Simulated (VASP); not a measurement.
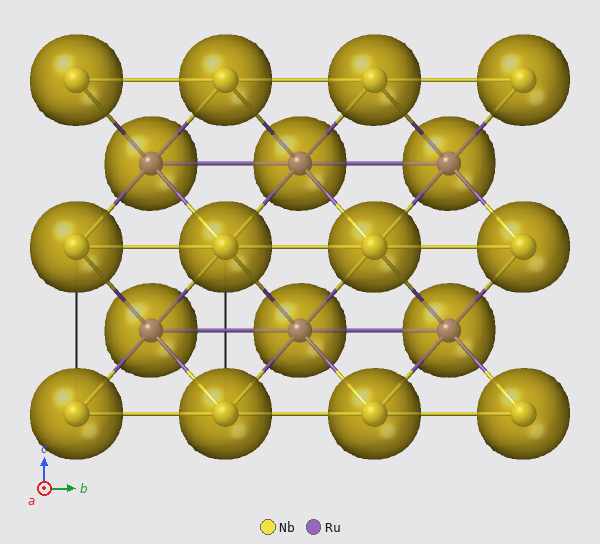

The picture shows: NbRu. Isosurface of the valence charge density (pseudo) at 0.8 e/Å³ (yellow), seen along the a axis. Sticks mark near contacts.

Space group P4/mmm.

Method: Kohn-Sham DFT of a periodic cell, LDA, VASP PAW LDA potentials, recommended (VASP).

The density is the valence pseudo-density of a PAW calculation; it isn't the true density close to the nuclei.

Question: How is the density connected at this value?

Answer: At this value the density breaks into separate islands; it holds about 70 % of the electrons treated as valence. It bridges none of the near contacts. It is pinched off along the shortest Nb–Ru (2.71 Å), Nb–Nb (3.00 Å) and Ru–Ru (3.00 Å) contacts. On the grid the lowest density along these lines, outside the cores, is 0.37 e/Å³ (Nb–Ru, 2.71 Å), 0.25 e/Å³ (Nb–Nb, 3.00 Å) and 0.29 e/Å³ (Ru–Ru, 3.00 Å).

The LDA single point behind this (2 atoms in its input) took 1.7 min (wall time) on one MPI rank of Intel Xeon Platinum 8375C (Ice Lake). Command: `mpirun -np 1 vasp_std > vasp.out`. The host was shared with other jobs.
